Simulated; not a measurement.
**Run report: B24HN23, single-point calculation (part 2 of 2)**

The same run, continued: B24HN23 (defect cell, 48 atoms in the cell); DFT PBE, scalar-relativistic, plane waves, PAW, spin-polarised; cutoff 420 eV, 2×2×2 k-mesh, Gaussian smearing of 0.05 eV, collinear spins. The structure derives from an entry of the Crystallography Open Database.

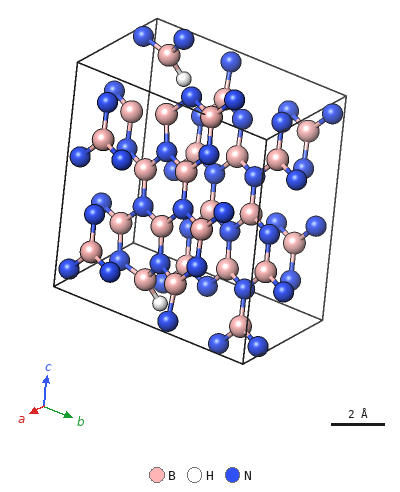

Fig. 1: The structure (ball-and-stick view of the cell of the calculation, seen slightly off an axis; bonded neighbours outside the cell are drawn too). An atom can appear more than once, as a periodic image.

### Output, continued
```
--- Forces (eV/Å), atoms counted from 1 ---
  atom   1  B     -0.00072531    -0.00510877    -0.00365640
  atom   2  B     -0.00100468     0.00046944     0.00513707
  atom   3  B     -0.00538785     0.00033378     0.00328904
  atom   4  B      0.00415525    -0.00183667    -0.01691316
  atom   5  B      0.00105267     0.00068261     0.00718311
  atom   6  B      0.00265907     0.00615209     0.00163915
  atom   7  B      0.00164053     0.00317474    -0.00463549
  atom   8  B      0.00235985    -0.00054437    -0.00201130
  atom   9  B     -0.00432478    -0.00110354    -0.00717184
  atom  10  B      0.00053342    -0.00016816     0.00124630
  atom  11  B      0.00497720    -0.00672415    -0.01864447
  atom  12  B      0.00063927     0.00083711    -0.01014468
  atom  13  B     -0.00341938    -0.01721967    -0.01202896
  atom  14  B      0.00145941    -0.00039482    -0.00671473
  atom  15  B     -0.02150964    -0.00257990     0.00742288
  atom  16  B      0.00352343    -0.00558636     0.00583580
  atom  17  B      0.00137861    -0.00431930    -0.00434823
  atom  18  B      0.00631172     0.00895982    -0.00559352
  atom  19  B      0.00227807     0.00764284     0.00211349
  atom  20  B     -0.00130255     0.00416176    -0.00485626
  atom  21  B      0.01123327    -0.00263805     0.00448993
  atom  22  B     -0.00369123    -0.00326046    -0.00934760
  atom  23  B      0.00115721     0.00183428     0.00453807
  atom  24  B     -0.00841848    -0.00318611     0.02331315
  atom  25  H     -0.00697148    -0.00358650     0.00145880
  atom  26  N     -0.00147761     0.00322813    -0.00093764
  atom  27  N      0.00196700     0.00424073     0.00142743
  atom  28  N     -0.00284145    -0.00077808     0.00609796
  atom  29  N     -0.00252021    -0.00139887    -0.00102146
  atom  30  N      0.00318924     0.00289014    -0.00128521
  atom  31  N     -0.00283966    -0.00499284    -0.00135577
  atom  32  N      0.00112643    -0.00100483     0.00570719
  atom  33  N      0.00013214    -0.00164648     0.00103403
  atom  34  N      0.01373045    -0.00073692    -0.01109075
  atom  35  N      0.00189683     0.00722672     0.00131552
  atom  36  N      0.00064311     0.01013832    -0.00985442
  atom  37  N     -0.00093174     0.00269275     0.01019122
  atom  38  N      0.00057603     0.00022486    -0.00352852
  atom  39  N      0.00154049    -0.00016011     0.00322522
  atom  40  N      0.00446460     0.00648151     0.00387540
  atom  41  N      0.00093141    -0.00067481    -0.00269901
  atom  42  N     -0.00167683    -0.00058486     0.00599629
  atom  43  N     -0.00058980     0.00089221     0.00262204
  atom  44  N     -0.00164611    -0.00219393     0.00156597
  atom  45  N      0.00006215    -0.00085951     0.00661290
  atom  46  N     -0.00469681     0.00198723     0.00370819
  atom  47  N     -0.00087087    -0.00029339     0.01216236
  atom  48  N      0.00122754    -0.00066986     0.00463465
  max |Σ_I F_I| component: 3.72e-6 eV/Å
--- Band table (eV; the first three rows and the last of 16) ---
  k-point 0 ↑: bands = ["-13.1203", "-12.7850", "-11.6315", "-11.6048", "-11.5259", "-11.5239", "-11.5090", "-11.4989", "-11.4925", "-11.4838", "-11.4414", "-11.3992", "-11.2673", "-10.7123", "-9.9577", "-9.9199", "-9.9177", "-9.9069", "-9.8332", "-9.5477", "-9.3326", "-9.3310", "-9.2628", "-4.2467", "-4.2396", "-4.2371", "-4.2143", "-4.0258", "-4.0007", "-3.2936", "-3.2755", "-3.0880", "-2.8896", "-2.7169", "-2.4898", "-2.4655", "-2.3949", "-2.2534", "-1.5589", "-0.8727", "-0.8717", "-0.8517", "-0.8474", "-0.8400", "-0.8388", "-0.8214", "-0.8054", "-0.7912", "-0.4557", "-0.3618", "0.3199", "0.3890", "0.4721", "0.5333", "0.5374", "0.5395", "0.5824", "0.6322", "0.6568", "0.7187", "0.7469", "0.7485", "0.7532", "0.7603", "0.7695", "0.7861", "0.8085", "0.8665", "1.0005", "1.1398", "1.3296", "1.3738", "1.4232", "1.5052", "1.5554", "1.6337", "1.7540", "2.3820", "2.4991", "2.7311", "2.8347", "2.8649", "3.3316", "3.3571", "3.3717", "3.6861", "3.7255", "3.7962", "4.0543", "4.2716", "4.5428", "4.5467", "4.6416", "5.0094", "8.4967", "9.0052", "9.2446", "9.3692", "9.3877", "9.4112", "9.4296", "9.5892", "9.6966", "10.0203", "10.3166", "10.6049", "10.7381", "12.0450", "12.3567", "12.4631", "12.4891", "12.6138", "12.6631", "12.6782", "12.7535", "12.8244", "12.8709", "12.9970", "13.1443", "13.1922", "14.2340", "14.3629", "14.4813", "14.6336", "14.6459", "14.6875", "14.8294", "14.9984", "15.1587", "15.4071", "15.4819", "15.5396", "15.5809", "15.6406", "15.7689", "15.8656", "16.0560", "16.2492", "16.3154", "16.3669", "16.4385", "16.5843", "16.8583"]
  k-point 1 ↑: bands = ["-12.7711", "-12.6842", "-12.4828", "-12.2965", "-11.8773", "-11.8663", "-11.7993", "-11.6100", "-10.6296", "-10.5898", "-10.5852", "-10.5812", "-10.5721", "-10.5347", "-10.4630", "-10.2506", "-10.0906", "-10.0400", "-9.9310", "-9.8081", "-9.6869", "-9.6667", "-9.6270", "-3.9699", "-3.9304", "-3.9000", "-3.8040", "-3.5937", "-2.9856", "-2.9662", "-2.9601", "-2.9520", "-2.9492", "-2.9447", "-2.9280", "-2.9003", "-2.8932", "-2.5956", "-2.1664", "-1.4158", "-1.2187", "-1.2026", "-1.1498", "-1.0655", "-0.9910", "-0.9300", "-0.8297", "-0.8045", "-0.7125", "-0.4431", "-0.4311", "-0.1765", "-0.1195", "0.2629", "0.4646", "0.4698", "0.4718", "0.4812", "0.5075", "0.6658", "0.8330", "0.8849", "0.9718", "1.0313", "1.1545", "1.2146", "1.4787", "1.6810", "1.7258", "1.7278", "1.8117", "1.8638", "1.8712", "1.9016", "2.2217", "2.5130", "2.5683", "2.5868", "2.6443", "2.6796", "2.6862", "2.7326", "2.8334", "2.8827", "2.9137", "2.9290", "3.0225", "3.4576", "3.6770", "3.8862", "4.2222", "4.3527", "4.4565", "4.9560", "8.6359", "9.1958", "9.3393", "9.8421", "10.0061", "10.1560", "10.2424", "10.3638", "10.4375", "10.6652", "10.7483", "10.7815", "10.8662", "10.8806", "10.9143", "10.9533", "11.0473", "11.0885", "11.3315", "12.0563", "12.6936", "12.9347", "13.1297", "13.8057", "14.4928", "14.5993", "14.6873", "14.8134", "14.9320", "14.9490", "15.0118", "15.0934", "15.1329", "15.1608", "15.1696", "15.2540", "15.4025", "15.4128", "15.6140", "15.7534", "15.8186", "15.9643", "16.0104", "16.1473", "16.2656", "16.2822", "16.3621", "16.5174", "16.5472"]
  k-point 2 ↑: bands = ["-12.7034", "-12.6715", "-12.4692", "-12.4304", "-11.9680", "-11.8843", "-11.7861", "-11.3980", "-10.6721", "-10.6532", "-10.6061", "-10.5887", "-10.5276", "-10.5174", "-10.4418", "-10.3251", "-10.0968", "-10.0385", "-9.9952", "-9.7493", "-9.6836", "-9.6650", "-9.5653", "-3.9446", "-3.9315", "-3.8507", "-3.8120", "-3.6556", "-2.9832", "-2.9628", "-2.9587", "-2.9546", "-2.9458", "-2.9355", "-2.9323", "-2.9288", "-2.8839", "-2.7465", "-1.9495", "-1.3729", "-1.2768", "-1.2035", "-1.1900", "-1.0225", "-0.8842", "-0.8152", "-0.8048", "-0.7642", "-0.5873", "-0.4341", "-0.4190", "-0.3245", "-0.1189", "0.2539", "0.3666", "0.4507", "0.4714", "0.4729", "0.4756", "0.5024", "0.5910", "0.6627", "0.8059", "0.9121", "1.1596", "1.5013", "1.5669", "1.6941", "1.7313", "1.7375", "1.8026", "1.8737", "1.8769", "1.9314", "2.0241", "2.2544", "2.2839", "2.4455", "2.5743", "2.5814", "2.6273", "2.7751", "3.1190", "3.1373", "3.3026", "3.3410", "3.3786", "3.5650", "3.7714", "3.8788", "4.0189", "4.2269", "4.4858", "4.9872", "8.2681", "9.0356", "9.4384", "9.7972", "10.0259", "10.2181", "10.2650", "10.4355", "10.5126", "10.5369", "10.6646", "10.7426", "10.8295", "10.8965", "11.1158", "11.2134", "11.3905", "11.5226", "11.6428", "11.8856", "12.3034", "12.6517", "13.2196", "13.6486", "13.9402", "14.1031", "14.2250", "14.2656", "14.3974", "14.5550", "14.6176", "14.8921", "15.1726", "15.2579", "15.2979", "15.5271", "15.5752", "15.6449", "15.7144", "15.8352", "15.9810", "16.1231", "16.1745", "16.1862", "16.2661", "16.3120", "16.3327", "16.4008", "16.4650"]
  k-point 7 ↓: bands = ["-12.6547", "-12.6257", "-12.6111", "-12.3640", "-11.9687", "-11.9044", "-11.7006", "-11.5632", "-10.6955", "-10.6539", "-10.6339", "-10.5941", "-10.5071", "-10.4613", "-10.4111", "-10.2264", "-10.0445", "-10.0421", "-9.9794", "-9.8125", "-9.6762", "-9.6686", "-9.6392", "-3.9528", "-3.9227", "-3.9126", "-3.8281", "-3.5958", "-2.9955", "-2.9809", "-2.9666", "-2.9607", "-2.9454", "-2.9407", "-2.9231", "-2.8923", "-2.8660", "-2.5800", "-2.1475", "-1.3612", "-1.2126", "-1.2032", "-1.1650", "-1.0121", "-0.8245", "-0.8046", "-0.7503", "-0.4791", "-0.4165", "-0.3856", "-0.2248", "-0.1805", "-0.1271", "-0.0257", "0.0563", "0.0677", "0.2295", "0.2904", "0.4689", "0.4755", "0.4846", "0.4866", "0.6436", "0.9128", "1.2017", "1.5774", "1.7176", "1.7219", "1.7966", "1.8627", "1.8736", "1.8898", "1.9191", "1.9841", "2.0224", "2.0697", "2.1082", "2.2566", "2.5825", "2.5839", "2.6043", "2.7751", "3.4502", "3.4671", "3.5226", "3.5557", "3.6045", "3.6342", "3.6923", "3.9214", "4.0752", "4.1149", "4.1476", "4.8945", "8.7259", "9.2922", "9.4113", "9.4498", "9.5184", "10.1643", "10.2965", "10.3103", "10.3718", "10.4453", "10.5241", "10.5605", "10.7532", "10.9332", "11.3783", "11.5011", "11.6464", "11.8540", "12.0839", "12.2555", "12.6271", "12.8998", "13.0247", "13.2026", "13.3917", "13.6478", "13.7485", "13.8146", "13.8665", "13.9610", "14.1955", "15.0329", "15.1354", "15.2535", "15.3561", "15.4441", "15.5939", "15.6046", "15.8296", "16.0140", "16.0429", "16.2663", "16.3058", "16.3467", "16.4337", "16.4717", "16.5433", "16.5637", "16.5872"]
--- Löwdin populations: 48 sites ---
  site symbol       q [e]    m [muB]
     0      B      2.6032    -0.0000
     1      B      2.6097    -0.0000
     2      B      2.6023    -0.0000
     3      B      2.6058    -0.0000
     4      B      2.6044    -0.0000
     5      B      2.6055    -0.0000
     6      B      2.6046    -0.0000
     7      B      2.6070    -0.0000
     8      B      2.6056    -0.0000
     9      B      2.6028    -0.0000
    10      B      2.6030    -0.0000
    11      B      2.6031    -0.0000
    12      B      2.7579    -0.0000
    13      B      2.5992     0.0000
    14      B      2.7589    -0.0000
    15      B      2.6077     0.0000
    16      B      2.6008     0.0000
    17      B      2.5957     0.0000
    18      B      2.6026     0.0000
    19      B      2.6084     0.0000
    20      B      2.6024     0.0000
    21      B      2.5996     0.0000
    22      B      2.5975     0.0000
    23      B      2.7803    -0.0000
    24      H      0.9701    -0.0000
    25      N      5.3352    -0.0000
    26      N      5.3295     0.0000
    27      N      5.3262     0.0000
    28      N      5.3395    -0.0000
    29      N      5.3259     0.0000
    30      N      5.3400    -0.0000
    31      N      5.3352    -0.0000
    32      N      5.3390    -0.0000
    33      N      5.3302     0.0000
    34      N      5.3294     0.0000
    35      N      5.3303     0.0000
    36      N      5.3355     0.0000
    37      N      5.3373     0.0000
    38      N      5.3366     0.0000
    39      N      5.3376     0.0000
    40      N      5.3386     0.0000
    41      N      5.3378     0.0000
    42      N      5.3387     0.0000
    43      N      5.3379     0.0000
    44      N      5.3379     0.0000
    45      N      5.3378     0.0000
    46      N      5.3362     0.0000
    47      N      5.3372     0.0000
  spilling = 0.007194 (of n_electrons = 188.000000)
--- Bader charges: 48 sites ---
  site symbol  charge [e]  shift [e]    m [muB]
     0      B      2.2235     0.0005     0.0000
     1      B      2.2224     0.0005     0.0000
     2      B      2.2239     0.0005     0.0000
     3      B      2.2238     0.0005     0.0000
     4      B      2.2231     0.0005     0.0000
     5      B      2.2233     0.0005     0.0000
     6      B      2.2228     0.0005     0.0000
     7      B      2.2232     0.0005     0.0000
     8      B      2.2228     0.0005     0.0000
     9      B      2.2232     0.0005     0.0000
    10      B      2.2240     0.0005     0.0000
    11      B      2.2234     0.0005     0.0000
    12      B      1.4933     0.0005     0.0000
    13      B      2.2177     0.0005     0.0000
    14      B      1.4908     0.0005     0.0000
    15      B      2.2209     0.0005     0.0000
    16      B      2.2014     0.0005     0.0000
    17      B      2.2326     0.0005     0.0000
    18      B      2.2172     0.0005     0.0000
    19      B      2.2205     0.0005     0.0000
    20      B      2.2173     0.0005     0.0000
    21      B      2.2175     0.0005     0.0000
    22      B      2.2034     0.0005     0.0000
    23      B      2.0772     0.0005     0.0000
    24      H     -0.6457     0.0002     0.0000
    25      N     -2.2175     0.0005     0.0000
    26      N     -2.1848     0.0005     0.0000
    27      N     -2.2318     0.0006     0.0000
    28      N     -2.2131     0.0005     0.0000
    29      N     -2.2313     0.0006     0.0000
    30      N     -2.2276     0.0005     0.0000
    31      N     -2.2167     0.0005     0.0000
    32      N     -2.2134     0.0005     0.0000
    33      N     -2.2251     0.0006     0.0000
    34      N     -2.1855     0.0005     0.0000
    35      N     -2.2250     0.0006     0.0000
    36      N     -2.2228     0.0005     0.0000
    37      N     -2.2213     0.0005     0.0000
    38      N     -2.2242     0.0005     0.0000
    39      N     -2.2219     0.0005     0.0000
    40      N     -2.2244     0.0005     0.0000
    41      N     -2.2230     0.0005     0.0000
    42      N     -2.2234     0.0005     0.0000
    43      N     -2.2238     0.0005     0.0000
    44      N     -2.2220     0.0005     0.0000
    45      N     -2.2236     0.0005     0.0000
    46      N     -2.2197     0.0005     0.0000
    47      N     -2.2214     0.0005     0.0000
  estimated error of the sums over rays = 4.9e-4 e
```

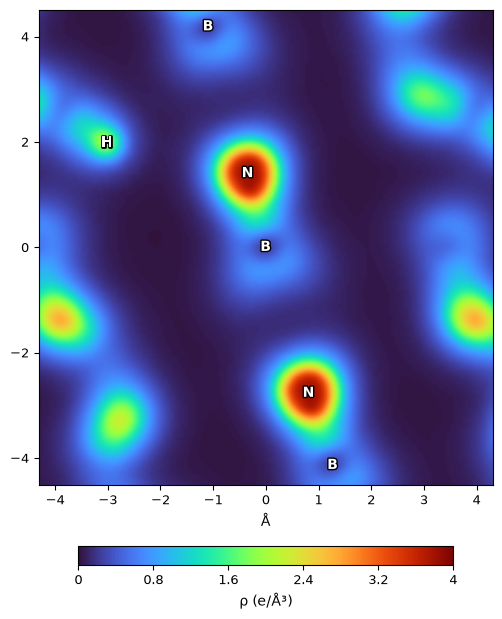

Fig. 2: Valence pseudo-density on the (100) plane of the calculation cell. B–N (1.44 Å): the density is about 1.8 e/Å³ at the midpoint. B–N (1.44 Å): ρ at the midpoint is about 1.8 e/Å³. Away from the nuclei the density in this plane falls to 0.01 e/Å³ at its lowest. In a PAW calculation such maps are meaningful between the atoms, not at the nuclei.

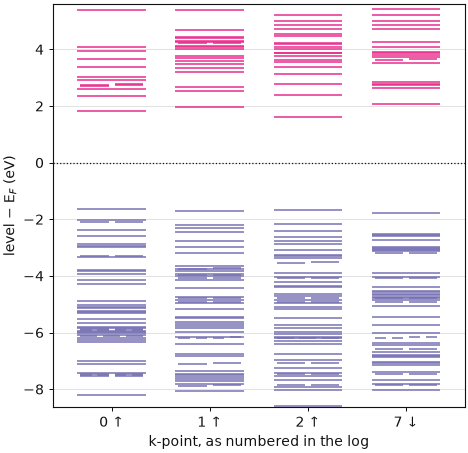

Fig. 3: Kohn–Sham levels near the Fermi level (dotted) at the few k-points that the log prints; levels within 0.02 eV of each other stand side by side. Among these points the highest filled and lowest empty levels are 3.26 eV apart; the gap on the full mesh, 3.23 eV, has an edge at a point that isn't printed.

### Summary

- outcome: converged
- electrons treated: 188
- free energy: −12643.1783 eV
- Fermi energy: 6.654 eV
- gap on the k-point mesh: 3.23 eV
- net moment of the cell: 0.00 μB
- integrated absolute moment: 0.00 μB
- largest force (length of the vector): 0.025 eV/Å
- hardware: 4 threads of Arm Neoverse V2, 24 GiB of memory available, shared host
- wall time: 2.4 min (CPU time 9.7 min)
- peak memory: 1.9 GiB

The program warns: starting moments were lost or changed.
